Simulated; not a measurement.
# InRh (Pm-3m): notebook, part 2 of 2

Earlier steps stand in the parts before.

## (4) Relaxation of cell and atoms, PBEsol+D3(BJ)-ATM

input.yaml

```yaml
crystal:
  lattice:
    - [3.196, 0.0, 0.0]
    - [0.0, 3.196, 0.0]
    - [0.0, 0.0, 3.196]
  atoms:
    - { symbol: In, position: [0.5, 0.5, 0.5] }
    - { symbol: Rh, position: [0.0, 0.0, 0.0] }
hamiltonian:
  xc: pbesol
  pseudopotentials: { kind: paw }
  dispersion: d3bjatm
kpoints:
  mp_grid: { grid: [8, 8, 8] }
scf:
  occupations: { method: fermi_dirac, width: 0.05 }
output:
  forces: true
  stress: true
  eigenvalues: true
relax:
  f_tol: 0.01
  max_steps: 40
  cell: { stress_tol: 0.05 }
```

Potentials or basis: built-in PAW.

Started as:

```sh
> dft run input.yaml --threads 2 --pin off --max-ram 5632MiB --backend cpu --events-out ev --progress --plain --runs-dir out
```

Standard output:

```text
Warning: RAYON_NUM_THREADS=2 ignored (pool sized by the plan → 2); use --threads N
Engine: dft, x86_64-unknown-linux-gnu
Pseudopotentials: kind: paw
Pseudopotential: In, paw, valence charge 13, recommended cutoff 420 eV (normal), In.paw
Pseudopotential: Rh, paw, valence charge 17, recommended cutoff 420 eV (normal), Rh.paw
Functional definition: PBEsol
  exchange = pbesol_x
  correlation = pbesol_c
Crystal: 2 atoms, lattice volume = 32.645 Å³
Basis set: ecut = 420 eV, 619 PW (Γ), exchange–correlation on 48×48×48 points (8 copies of the dense FFT grid, shifted against one another)
Bands: 19, of which v1, the nominal top of the filled ones, is band 15 counted from 1 (14 counted from 0)
Symmetry: 48 space group operations
[... 101 lines left out ...]
  max |Σ_I F_I| component: 1.99e-29 eV/Å
--- Stress (GPa, compression-positive) ---
        0.046002      -0.000000      -0.000000
       -0.000000       0.046002       0.000000
       -0.000000       0.000000       0.046002
  P = ⅓ Tr σ = 0.0460 GPa (0.460 kbar)
--- Band table (eV; the first three rows and the last of 35) ---
  k-point 0: bands = ["-59.3878", "-27.3323", "-27.3323", "-27.3323", "3.7446", "3.7446", "4.3021", "4.3021", "4.3021", "8.0166", "15.2368", "15.2368", "17.5168", "17.5168", "17.5168", "23.4035", "23.4035", "23.4035", "30.1966"]
  k-point 1: bands = ["-59.3872", "-27.3437", "-27.3315", "-27.3315", "3.7583", "3.8144", "4.2827", "4.2827", "4.3093", "8.2921", "15.2312", "15.2660", "17.2261", "17.2261", "17.4971", "22.0330", "24.0314", "24.0314", "30.3978"]
  k-point 2: bands = ["-59.3856", "-27.3714", "-27.3296", "-27.3296", "3.7916", "3.9820", "4.2363", "4.2363", "4.3269", "9.1105", "15.0764", "15.2174", "16.6554", "16.6554", "17.4494", "19.9711", "25.6131", "25.6131", "29.8213"]
  k-point 34: bands = ["-59.3747", "-27.3947", "-27.3947", "-27.3947", "3.9523", "3.9523", "3.9523", "4.5991", "4.5991", "13.7702", "13.7702", "13.7702", "18.3132", "18.3132", "19.1739", "23.1313", "23.1313", "23.1313", "24.6361"]
--- Relaxed structure (4 steps of the walk, 3 accepted, 1 SCFs on fresh bases) ---
  F+E_penalty+E_count = -11866.03069204 eV   max|allowed force component| = 8.973e-30 eV/Å   (the final SCF, on the basis selected at the relaxed cell)
  cell:  # Å, volume = 31.6302 Å³
    - [3.1625258596420673, 4.49383653690355e-34, 3.851859888774472e-34]
    - [1.925929944387236e-34, 3.1625258596420673, -9.62964972193618e-35]
    - [1.2839532962581572e-34, -9.62964972193618e-35, 3.1625258596420673]
  atoms:
    - { symbol: In, position: [0.5, 0.5, 0.5] }
    - { symbol: Rh, position: [-1.3273504843111178e-47, 3.9940939472466595e-48, 0.0] }
```

Wall time 4.2 s (2 threads of Intel Xeon Platinum 8375C at 2.90GHz (Ice Lake), shared host); peak memory 0.39 GiB.

What came out:

```
Free energy                : -11866.0307 eV
Relaxed volume             : 15.82 Å³/atom
Relaxed cell               : a = 3.163 Å, b = 3.163 Å, c = 3.163 Å, α = 90.00°, β = 90.00°, γ = 90.00°
Space group after relaxing : Pm-3m (No. 221)
Energy gained by relaxing  : 8.9 meV/atom
Ionic steps                : 4
Pressure after relaxing    : 0.0 GPa
Band gap on the k mesh     : none (metal or under the smearing width)
```

Step by step:
| step | energy change (eV) | largest force (eV/Å) | volume (Å³) |
| --- | --- | --- | --- |
| 1 | 0.0000 | 0.0000 | 32.65 |
| 2 | -0.0182 | 0.0000 | 31.73 |
| 3 | -0.0184 | 0.0000 | 31.63 |
| 4 | -0.0178 | 0.0000 | 31.63 |

Final structure:
```
In Rh
1.0
     3.16253    0.00000    0.00000
     0.00000    3.16253    0.00000
     0.00000    0.00000    3.16253
In Rh
1 1
Direct
  0.50000 0.50000 0.50000
  0.00000 0.00000 0.00000
```

Levels at points of the mesh, in eV from the Fermi level:
| k point | band 11 | band 12 | band 13 | band 14 | band 15 | band 16 | band 17 | band 18 | band 19 |
| --- | --- | --- | --- | --- | --- | --- | --- | --- | --- |
| (0.00, 0.00, 0.00) | -3.57 | -3.57 | -1.29 | -1.29 | -1.29 | 4.60 | 4.60 | 4.60 | 11.39 |
| (0.00, 0.00, -0.50) | -6.45 | -3.61 | -2.78 | -2.78 | -1.42 | 0.03 | 10.22 | 11.06 | 11.06 |
| (0.00, -0.50, -0.50) | -3.16 | -2.50 | -2.50 | -1.88 | -1.88 | -0.56 | 3.11 | 3.75 | 10.16 |
| (-0.50, -0.50, -0.50) | -5.04 | -5.04 | -0.49 | -0.49 | 0.37 | 4.32 | 4.32 | 4.32 | 5.83 |

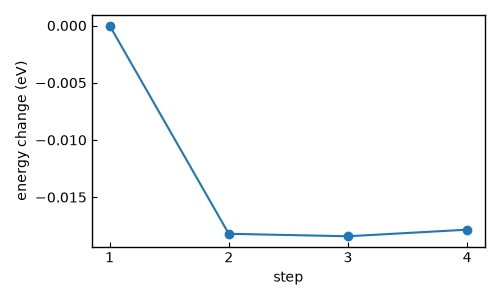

Energy along the run.

Caveat: the plane-wave basis is chosen anew once the cell has moved, so the energies of steps on either side of that aren't comparable. Zero-point motion and thermal expansion aren't in these numbers.

## (5) Relaxation of cell and atoms, PBEsol+D4

Changes to input.yaml since step 4:

```diff
@@ -11,3 +11,3 @@
   pseudopotentials: { kind: paw }
-  dispersion: d3bjatm
+  dispersion: d4
 kpoints:
@@ -20,2 +20,6 @@
   eigenvalues: true
+  write_density: true
+  write_potential: true
+  elf: true
+  volumetric_format: npy
 relax:
```

Started as:

```sh
> dft run input.yaml --threads 2 --pin off --max-ram 5632MiB --backend cpu --events-out ev --progress --plain --runs-dir out
```

Wall time 4.5 s (2 threads of Intel Xeon Platinum 8375C at 2.90GHz (Ice Lake), shared host); peak memory 0.39 GiB.

It converged, with:

```yaml
Free_energy: -11865.7909 eV
Relaxed_volume: 15.90 Å³/atom
Relaxed_cell: a = 3.168 Å, b = 3.168 Å, c = 3.168 Å, α = 90.00°, β = 90.00°, γ = 90.00°
Space_group_after_relaxing: Pm-3m (No. 221)
Energy_gained_by_relaxing: 6.0 meV/atom
Ionic_steps: 4
Pressure_after_relaxing: 0.0 GPa
Band_gap_on_the_k_mesh: none (metal or under the smearing width)
```

The path:
| step | energy change (eV) | largest force (eV/Å) | volume (Å³) |
| --- | --- | --- | --- |
| 1 | 0.0000 | 0.0000 | 32.65 |
| 2 | -0.0125 | 0.0000 | 31.87 |
| 3 | -0.0126 | 0.0000 | 31.80 |
| 4 | -0.0121 | 0.0000 | 31.80 |

Final structure:
```xyz
2
Lattice="3.1683 0.0000 0.0000 0.0000 3.1683 0.0000 0.0000 0.0000 3.1683" Properties=species:S:1:pos:R:3 pbc="T T T"
In    1.5842    1.5842    1.5842
Rh    0.0000    0.0000    0.0000
```

Levels at points of the mesh, in eV from the Fermi level:
```
              k point  band 11  band 12  band 13  band 14  band 15  band 16  band 17  band 18  band 19
   (0.00, 0.00, 0.00)    -3.54    -3.54    -1.28    -1.28    -1.28     4.59     4.59     4.59    11.31
  (0.00, 0.00, -0.50)    -6.41    -3.58    -2.76    -2.76    -1.41     0.03    10.20    11.00    11.00
 (0.00, -0.50, -0.50)    -3.13    -2.48    -2.48    -1.86    -1.86    -0.55     3.08     3.72    10.12
(-0.50, -0.50, -0.50)    -5.00    -5.00    -0.49    -0.49     0.34     4.31     4.31     4.31     5.80
```

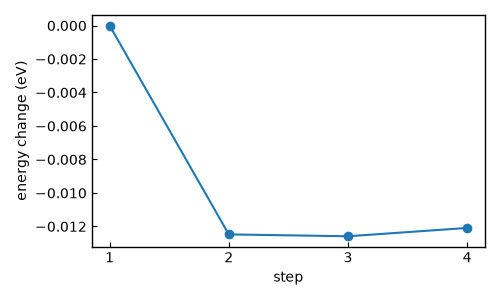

Energy along the run.

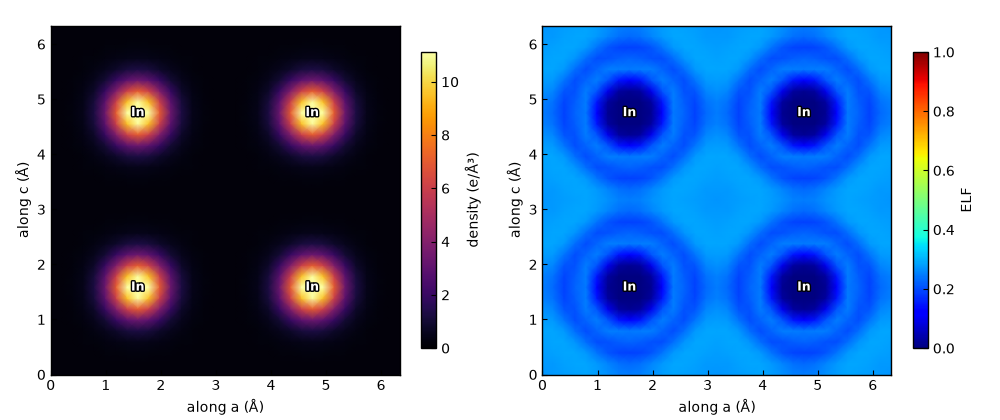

Density (left) and ELF (right) in the ac plane at y = 0.500 (fractional), which holds In. Only atoms in the plane are labelled; the density scale stops at 11.12 e/Å³. Both are smooth PAW fields of the valence electrons: close to the nuclei they are not physical.

Caveat: the plane-wave basis is chosen anew once the cell has moved, so the energies of steps on either side of that aren't comparable. Zero-point motion and thermal expansion aren't in these numbers.

## (6) Overview

| level | gap on the mesh (eV) | pressure (GPa) | V0 (Å³/atom) |
| --- | --- | --- | --- |
| PBEsol | none | 0.0 | 16.22 |
| PBEsol+D3(BJ) | none | 0.0 | 15.72 |
| PBEsol+D3(BJ)-ATM | none | 0.0 | 15.82 |
| PBEsol+D4 | none | 0.0 | 15.90 |

Alike in all rows: task relaxation of cell and atoms; potentials or basis built-in PAW; no spin polarisation; cell relaxed; k mesh 8 × 8 × 8; cutoff (eV) 420; smearing fermi-dirac 0.05 eV.

Caveats: the plane-wave basis is chosen anew once the cell has moved, so the energies of steps on either side of that aren't comparable.

Total energies depend on the potentials used, so only differences within one code and one set of settings carry meaning.
